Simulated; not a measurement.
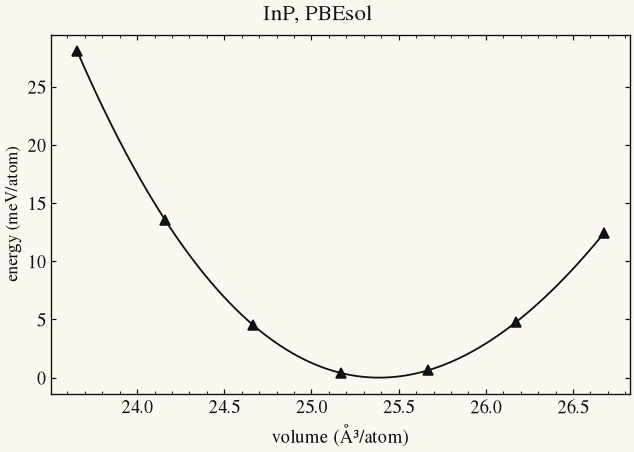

The figure shows the energy against volume for InP, space group F-43m (No. 216).

The given structure:
```yaml
crystal:
  lattice:
    - [0.00000, 2.93050, 2.93050]
    - [2.93050, 0.00000, 2.93050]
    - [2.93050, 2.93050, 0.00000]
  atoms:
    - { symbol: In, position: [0.00000, 0.00000, 0.00000] }
    - { symbol: P, position: [0.75000, 0.75000, 0.75000] }
```

Method: all-electron LAPW DFT, no spin polarisation; energies at scaled volumes of the given cell, shape and fractions fixed, counted from the fit's minimum, third-order Birch-Murnaghan fit. Level: PBEsol.

- k mesh: 8×8×8
- occupations: Fermi–Dirac
- smearing width: 0.05 eV
- potentials: all electron LAPW, scalar relativistic
- program settings: basis error eV/atom 0.0005

This calculation gives: equilibrium volume 25.39 Å³/atom and bulk modulus 66.7 GPa.

Now In is replaced by B on all its sites, which gives BP in the same structure. The second calculation uses k mesh 10×10×10. What happens?

The equilibrium volume falls from 25.39 to 11.54 Å³/atom (−55 %) and the bulk modulus rises from 66.7 to 169.4 GPa (+154 %).

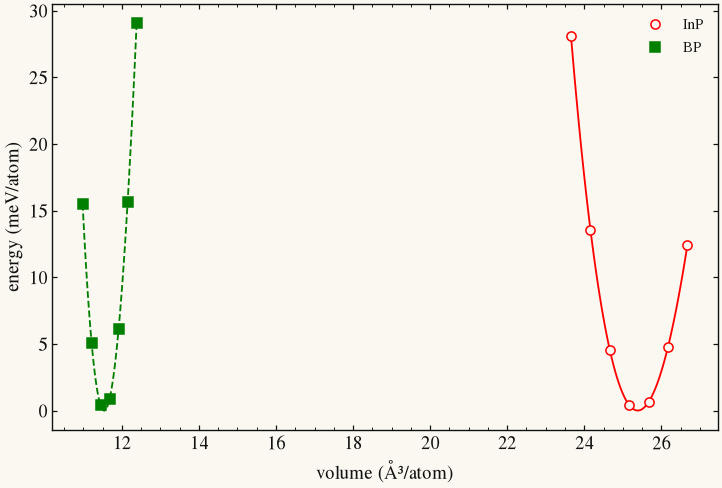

The two results together.

V0 and the bulk modulus come from third-order Birch–Murnaghan fits.

Of two timed runs behind this (PBEsol equation of state; inputs of 2 atoms), the shorter needed 42 s of wall time and the longer 3.4 min, on one thread of Arm Neoverse V2 or Intel Xeon at 2.5 GHz (Skylake/Cascade Lake). The hosts were shared with other jobs. The program was a development build.
